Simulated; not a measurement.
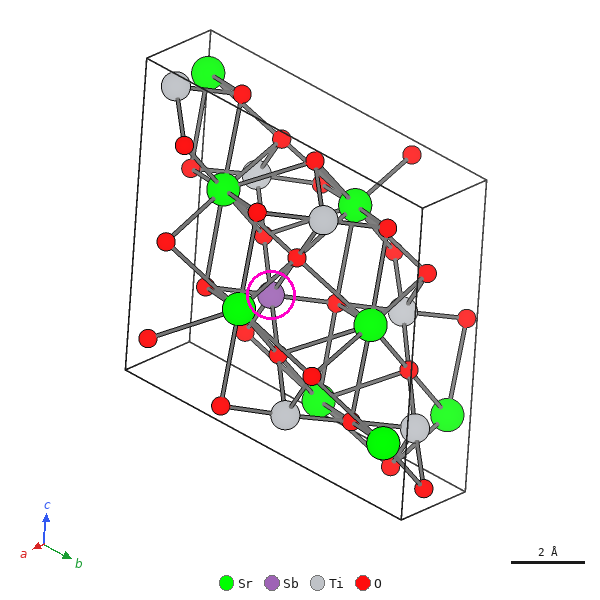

This ball-and-stick model is shown from a general direction. Thin lines show the supercell, with boundary atoms drawn in all their periodic places. The host is SrTiO₃, in a cell of 35 sites, and the cell is neutral. A ring marks the defect's site.

**Name the defect and give its surroundings.**

Antimony on a titanium site (a substitutional impurity). It is bonded to six O in an octahedral arrangement at about 2.0 Å.

The atoms were relaxed in the host's cell with DFT PBEsol, scalar-relativistic, plane waves, PAW.

Time and hardware: the PBEsol relaxation behind this (35 atoms in its input) took 3 min (wall time) on 8 threads of Arm Neoverse V2, with a peak memory of 2.7 GiB. The machine was shared with other jobs. The program was a development build.
